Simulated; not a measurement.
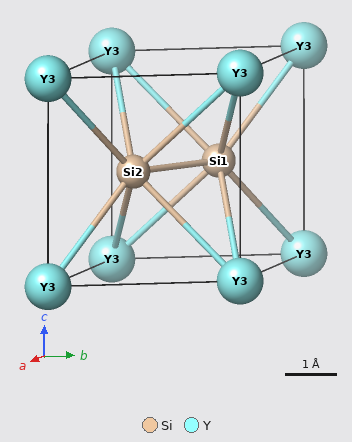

Fig. 1: The input geometry of run A (ball-and-stick view of the cell of the calculation, seen slightly off an axis; atoms are numbered from 1 in the order of the input). Near neighbours in the crystal (not all of them lie inside the picture): Si has 3 Si at 2.24 Å and 6 Y at 3.06 Å; Y has 12 Si at 3.06 Å.

# YSi2: a changed input and its effect

System: YSi2 (3 atoms in the cell).
Method of run A: DFT with PBE, PAW plane waves, no spin polarisation.

The structure derives from an entry of the Crystallography Open Database. Text and figures count atoms from 1; the logs count them from 0 in places.

### Input, run A
```yaml
crystal:
  lattice:
    - [3.877376, 0.0, 0.0]
    - [-1.938688, 3.357909, 0.0]
    - [0.0, 0.0, 4.169439]
  atoms:
    - { symbol: Si, position: [0.3333, 0.6667, 0.5] }
    - { symbol: Si, position: [0.6666, 0.3333, 0.5] }
    - { symbol: "Y", position: [0.0, 0.0, 0.0] }
  symmetry: { tolerance: 0.0003 }
kpoints:
  mp_grid: { grid: [5, 5, 4], shift: [0, 0, 0] }
magnetization:
  spin_polarized: false
scf:
  occupations: { method: fermi_dirac }
hamiltonian:
  pseudopotentials: { kind: paw }
  xc: pbe
basis:
  ecutwfc: 420
output:
  forces: true
  stress: true
  eigenvalues: true
```

Command:
```bash
dft run input.yaml --threads 1 --pin off --max-ram 2560MiB --backend cpu --events-out ev --progress --plain --runs-dir out
```

Hardware: 1 thread of Intel Xeon @ 2.90GHz (Ice Lake), 192 GiB of memory available, shared host.

### Output, shortened to warnings, some set-up lines, iterations and results (run A)
```
Warning: the atoms were moved onto the symmetric positions of the space group found under crystal.symmetry.tolerance 3.0e-4 (fractional; no operation is sought that the atoms, as they stand in a round, miss by more than twice it, and no atom is moved by as much as it), and the run uses the moved positions. Before a round's move an operation carried an atom to 2.58e-4 Å from where it should land, …
Basis set: ecut = 420 eV, 1081 PW (Γ), exchange–correlation on 54×54×60 points (8 copies of the dense FFT grid, shifted against one another)
Symmetry: 24 space group operations
k-points: 15 of 100
Initial density: superposition of atomic densities (neutral atoms: chi_scale 0, normalization atom), corrected by the library's trained network
[...]
SCF iter   1: F=—  HF=-5121.754362 eV  |F-HF|=—  |Δ(HF+E_count)|=         —  Δρ=1.29e-3  dr2=7.72e-4  ethr=1.77e-3  ⟨swp⟩=5.1  Hψ=1212  notcnv=0
SCF iter   2: F=—  HF=-5121.754074 eV  |F-HF|=—  |Δ(HF+E_count)|=   2.89e-4  Δρ=7.04e-4  dr2=1.88e-4  ethr=4.06e-6  ⟨swp⟩=2.0  Hψ=442  notcnv=0
SCF iter   3: F=—  HF=-5121.754157 eV  |F-HF|=—  |Δ(HF+E_count)|=   8.35e-5  Δρ=2.52e-4  dr2=1.12e-4  ethr=9.90e-7  ⟨swp⟩=2.6  Hψ=285  notcnv=0
SCF iter   4: F=—  HF=-5121.754127 eV  |F-HF|=—  |Δ(HF+E_count)|=   2.96e-5  Δρ=9.02e-5  dr2=1.25e-5  ethr=5.90e-7  ⟨swp⟩=2.3  Hψ=273  notcnv=0
SCF iter   5: F=—  HF=-5121.754148 eV  |F-HF|=—  |Δ(HF+E_count)|=   2.01e-5  Δρ=3.23e-5  dr2=1.23e-6  ethr=6.60e-8  ⟨swp⟩=2.4  Hψ=295  notcnv=0
SCF iter   6: F=-5121.754147 eV  HF=-5121.754147 eV  |F-HF|=3.18e-9  |Δ(HF+E_count)|=   2.57e-7  Δρ=3.61e-6  dr2=8.68e-9  ethr=5.26e-10  ⟨swp⟩=3.1  Hψ=826  notcnv=0
SCF 1 converged in 6 iterations: F = -5121.754147 eV  dr2 = 8.68e-9
SCF converged after 6 iterations
Free energy (F): -5121.754147 eV
Harris-Foulkes:  -5121.754147 eV  (|F-HF|=3.18e-9)
Internal energy: -5121.714481 eV  (E = F + TS)
E sigma→0 (E₀):  -5121.734314 eV
Entropy (-TS):   -0.039666 eV (-13.222 meV/atom)
Fermi energy:    11.928119 eV
--- Per-component energies (eV) ---
  E_band       = -55.595908
  E_kinetic    = 394.230313
  E_local      = -581.235497  (includes V_loc(G=0)·N_el)
  E_nonlocal   = 102.317288
  E_hartree    = 192.973876
  E_xc         = -288.120641
  E_vxc        = -298.535913  (∫ρ·V_xc dr)
  E_paw        = -3851.174004  (= ΣΔE_a)
  E_vpaw       = -58.320152  (= ΣTr[D̂ρ^β])
  E_aug_tail   = 0.000016  (compensation charges beyond the density's cutoff)
  E_ewald      = -1090.705833
  E_smearing   = -0.039666  (= −TS)
  E_closure    = 0.000000  (closes the sum)
  Σ components = -5121.754147   (vs F -5121.754147, Δ=0.00e0)
--- Forces (eV/Å), atoms counted from 1 ---
  atom   1  Si     0.00000000     0.00000000     0.00000000
  atom   2  Si     0.00000000    -0.00000000     0.00000000
  atom   3  Y     -0.00000000     0.00000000     0.00000000
  max |Σ_I F_I| component: 5.55e-17 eV/Å
--- Stress (GPa, compression-positive) ---
       13.264542       0.000000       0.000000
        0.000000      13.264542       0.000000
        0.000000       0.000000      -1.274984
  P = ⅓ Tr σ = 8.4180 GPa (84.180 kbar)
```

The input of run B differs as follows (lines with − go, lines with + come):
```diff
+  mixing: { algorithm: anderson, beta: 0.5, ndim: 16 }
-  xc: pbe
+  xc: pbesol
```

How does run B compare with run A?

The total energies belong to different methods, so their difference says nothing on which is more stable or more accurate. The pressure goes from 8.42 to 5.37 GPa. The functional changes from PBE to PBEsol. Along LDA, PBEsol, PBE and RPBE the binding weakens and the preferred volume grows, so the same cell is under more pressure with the later ones. The number of SCF iterations is the same.

### Output, shortened to warnings, some set-up lines, iterations and results (run B)
```
Warning: the atoms were moved onto the symmetric positions of the space group found under crystal.symmetry.tolerance 3.0e-4 (fractional; no operation is sought that the atoms, as they stand in a round, miss by more than twice it, and no atom is moved by as much as it), and the run uses the moved positions. Before a round's move an operation carried an atom to 2.58e-4 Å from where it should land, …
Basis set: ecut = 420 eV, 1081 PW (Γ), exchange–correlation on 54×54×60 points (8 copies of the dense FFT grid, shifted against one another)
Symmetry: 24 space group operations
k-points: 15 of 100
Initial density: superposition of atomic densities (neutral atoms: chi_scale 0, normalization atom), corrected by the library's trained network
[...]
SCF iter   1: F=—  HF=-5039.813425 eV  |F-HF|=—  |Δ(HF+E_count)|=         —  Δρ=2.69e-3  dr2=6.63e-3  ethr=1.77e-3  ⟨swp⟩=5.1  Hψ=1204  notcnv=0
SCF iter   2: F=—  HF=-5039.812038 eV  |F-HF|=—  |Δ(HF+E_count)|=   1.39e-3  Δρ=1.47e-3  dr2=1.88e-3  ethr=3.49e-5  ⟨swp⟩=1.1  Hψ=332  notcnv=0  κ⁻¹=1.0e0(r=1)
SCF iter   3: F=—  HF=-5039.811624 eV  |F-HF|=—  |Δ(HF+E_count)|=   4.14e-4  Δρ=2.44e-4  dr2=6.79e-5  ethr=9.89e-6  ⟨swp⟩=2.3  Hψ=276  notcnv=0  κ⁻¹=7.2e-4(r=2)
SCF iter   4: F=—  HF=-5039.811613 eV  |F-HF|=—  |Δ(HF+E_count)|=   1.10e-5  Δρ=7.78e-5  dr2=1.69e-6  ethr=3.57e-7  ⟨swp⟩=2.3  Hψ=289  notcnv=0  κ⁻¹=3.9e-4(r=3)
SCF iter   5: F=—  HF=-5039.811612 eV  |F-HF|=—  |Δ(HF+E_count)|=   5.80e-7  Δρ=2.99e-5  dr2=1.87e-7  ethr=8.87e-9  ⟨swp⟩=2.3  Hψ=309  notcnv=0  κ⁻¹=1.9e-5(r=4)
SCF iter   6: F=-5039.811612 eV  HF=-5039.811612 eV  |F-HF|=8.34e-9  |Δ(HF+E_count)|=   2.41e-8  Δρ=6.02e-6  dr2=1.82e-8  ethr=5.26e-10  ⟨swp⟩=5.0  Hψ=884  notcnv=0
SCF 1 converged in 6 iterations: F = -5039.811612 eV  dr2 = 1.82e-8
SCF converged after 6 iterations
Stability not checked: this state was not tested for a lower state beside it, because the mixer in use, unlike msr1, does not test its closes by its own steps (another_mixer; see scf.mixing.algorithm and scf.lower_state_search)
Free energy (F): -5039.811612 eV
Harris-Foulkes:  -5039.811612 eV  (|F-HF|=8.34e-9)
Internal energy: -5039.772409 eV  (E = F + TS)
E sigma→0 (E₀):  -5039.792010 eV
Entropy (-TS):   -0.039203 eV (-13.068 meV/atom)
Fermi energy:    11.813393 eV
--- Per-component energies (eV) ---
  E_band       = -56.711160
  E_kinetic    = 393.827568
  E_local      = -582.854783  (includes V_loc(G=0)·N_el)
  E_nonlocal   = 104.053694
  E_hartree    = 192.879230
  E_xc         = -285.647931
  E_vxc        = -297.837003  (∫ρ·V_xc dr)
  E_paw        = -3771.536262  (= ΣΔE_a)
  E_vpaw       = -59.659651  (= ΣTr[D̂ρ^β])
  E_aug_tail   = 0.000015  (compensation charges beyond the density's cutoff)
  E_ewald      = -1090.705833
  E_core_change = 0.211894  (= ΣΔE_core)
  E_smearing   = -0.039203  (= −TS)
  E_closure    = -0.000000  (closes the sum)
  Σ components = -5039.811612   (vs F -5039.811612, Δ=0.00e0)
--- Forces (eV/Å), atoms counted from 1 ---
  atom   1  Si     0.00000000     0.00000000     0.00000000
  atom   2  Si     0.00000000    -0.00000000     0.00000000
  atom   3  Y      0.00000000    -0.00000000     0.00000000
  max |Σ_I F_I| component: 1.11e-16 eV/Å
--- Stress (GPa, compression-positive) ---
       10.261724      -0.000000       0.000000
        0.000000      10.261724       0.000000
        0.000000       0.000000      -4.420272
  P = ⅓ Tr σ = 5.3677 GPa (53.677 kbar)
```

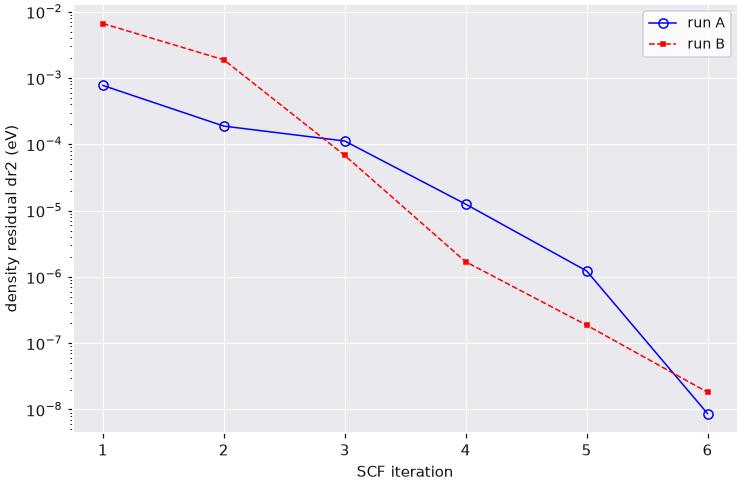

Fig. 2: Convergence of the two runs: density residual dr2 against the SCF iteration. Run A takes 6 iterations in all, and run B takes 6.

### The two runs side by side

| quantity | run A | run B |
| --- | --- | --- |
| outcome | converged | converged |
| free energy per atom (eV) | −1707.2514 | −1679.9372 |
| energy per atom, smearing taken to zero (eV) | −1707.2448 | −1679.9307 |
| pressure (GPa) | 8.42 | 5.37 |
| largest force (eV/Å) | 0.000 | 0.000 |
| SCF iterations | 6 | 6 |
| irreducible k-points | 15 | 15 |
| plane waves at Γ | 1081 | 1081 |
| wall time (shared host) | 0.9 s | 1.2 s |

For both runs: Warnings: the structure was made exactly symmetric.
